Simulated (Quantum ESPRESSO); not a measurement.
**Energy of NiSb along an even scaling of the cell**

System: NiSb (P6₃/mmc, 4 atoms in the cell).
Method: Kohn-Sham DFT of a periodic cell, PBE, SSSP 1.3 efficiency PBE, spin-polarised (Quantum ESPRESSO 7.5).

The 7 runs differ only in the geometry, by an even scaling of the cell at fixed fractional positions. The structure derives from an entry of the Crystallography Open Database.

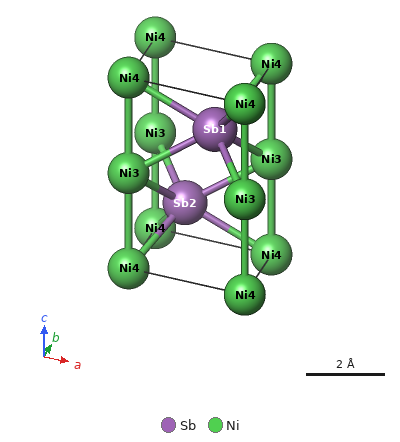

Figure 1. The structure of run 4 (ball-and-stick view of the cell of the calculation, seen slightly off an axis; atoms are numbered from 1 in the order of the input).

**Input of run 4**
```
&CONTROL
  calculation = 'scf'
  prefix = 'pwscf'
  outdir = './tmp'
  pseudo_dir = './pseudo'
  tprnfor = .true.
  tstress = .true.
  disk_io = 'nowf'
/
&SYSTEM
  ibrav = 0
  nat = 4
  ntyp = 2
  ecutwfc = 55
  ecutrho = 440
  nbnd = 47
  occupations = 'smearing'
  smearing = 'fd'
  degauss = 0.00367493
  nspin = 2
  starting_magnetization(1) = 0
  starting_magnetization(2) = 0.0556
/
&ELECTRONS
  conv_thr = 8d-10
  electron_maxstep = 120
  mixing_beta = 0.3
/
ATOMIC_SPECIES
Sb   121.7600 sb_pbe_v1.4.uspp.F.UPF
Ni    58.6934 ni_pbe_v1.4.uspp.F.UPF
CELL_PARAMETERS angstrom
   3.9280000000    0.0000000000    0.0000000000
  -1.9640000000    3.4017477861    0.0000000000
   0.0000000000    0.0000000000    5.1200000000
ATOMIC_POSITIONS crystal
Sb     0.6666666667    0.3333333333    0.7500000000
Sb     0.3333333333    0.6666666667    0.2500000000
Ni     0.0000000000    0.0000000000    0.5000000000
Ni     0.0000000000    0.0000000000    0.0000000000
K_POINTS automatic
8 8 5 0 0 0
```

Command:
```bash
OMP_NUM_THREADS=1 mpirun -n 2 pw.x -nk 2 -in pw.in > pw.out
```

Run 3 differs from it as follows:
```diff
-   3.9280000000    0.0000000000    0.0000000000
-  -1.9640000000    3.4017477861    0.0000000000
-   0.0000000000    0.0000000000    5.1200000000
+   3.9016367896    0.0000000000    0.0000000000
+  -1.9508183948    3.3789165761    0.0000000000
+   0.0000000000    0.0000000000    5.0856365485
```

**Results, with one run withheld**

| run | volume per atom (Å³) | free energy per atom, from the lowest run given (meV) | pressure (GPa) |
| --- | --- | --- | --- |
| 1 | 16.077 | 62.57 | 13.54 |
| 2 | 16.419 | 37.31 | 10.01 |
| 3 | 16.761 | ? | ? |
| 4 | 17.103 | 7.38 | 4.06 |
| 5 | 17.446 | 1.20 | 1.59 |
| 6 | 17.788 | 0.00 | −0.58 |
| 7 | 18.130 | 3.22 | −2.56 |

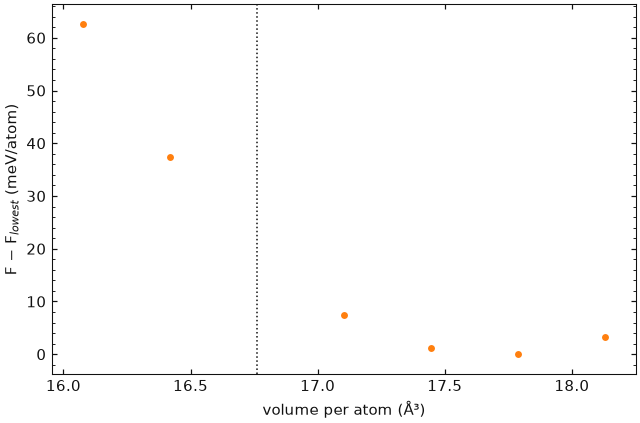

Figure 2. Free energy per atom of the runs given; the dotted line marks run 3.

Fit the runs given and predict run 3.

A cubic polynomial in V^(−2/3) (the Birch–Murnaghan form), fitted to the 6 runs given, misses them by at most 0.01 meV per atom. With x = V^(−2/3) − 0.15046 Å⁻², it reads F = 6.5962 + 4178.2 x + 6.5678e+05 x² + 2.6098e+06 x³ (meV per atom). At run 3 it gives 19.18 meV per atom, and the run itself gives 19.18. The slope of the fit gives a pressure −dF/dV of 6.95 GPa there, and the run prints 6.89 GPa. The two needn't agree exactly: the fit is approximate, and the printed stress carries an error of its own. The fit has its minimum at 17.704 Å³ per atom, where V d²F/dV² gives 110 GPa. Cell shape and fractional positions are held, so this is the stiffness under even scaling; the relaxed bulk modulus wasn't computed.

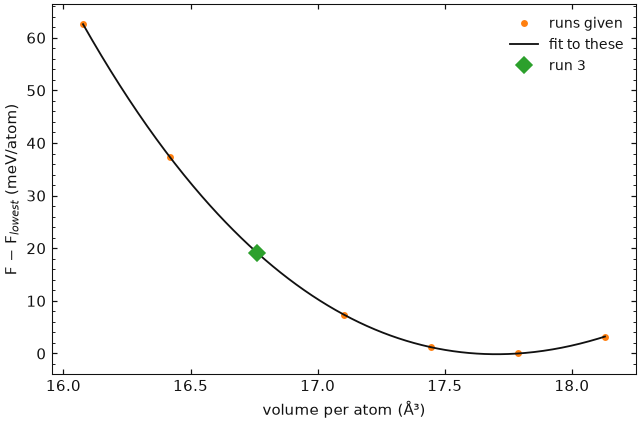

Figure 3. The fit and the withheld run.

**Some lines of the output (run 3)**
```
[...]
     total energy              =   -1056.52192951 Ry
     total energy              =   -1056.52945849 Ry
     total energy              =   -1056.53086232 Ry
     total energy              =   -1056.53097536 Ry
     total energy              =   -1056.53090222 Ry
     total energy              =   -1056.53095695 Ry
     total energy              =   -1056.53096107 Ry
     total energy              =   -1056.53096134 Ry
     total energy              =   -1056.53096157 Ry
     the Fermi energy is    15.7529 ev
!    total energy              =   -1056.53096158 Ry
     The total energy is F=E-TS. E is the sum of the following terms:
     Computing stress (Cartesian axis) and pressure
          total   stress  (Ry/bohr**3)                   (kbar)     P=       68.86
```

Cost: 6 of the runs behind this (PBE single point; inputs of 4 atoms) took 2.8 to 8.8 min of wall time each (median 7.9 min), on 2 threads or MPI ranks of Arm Neoverse V1. The hosts were shared, so the times are rough.
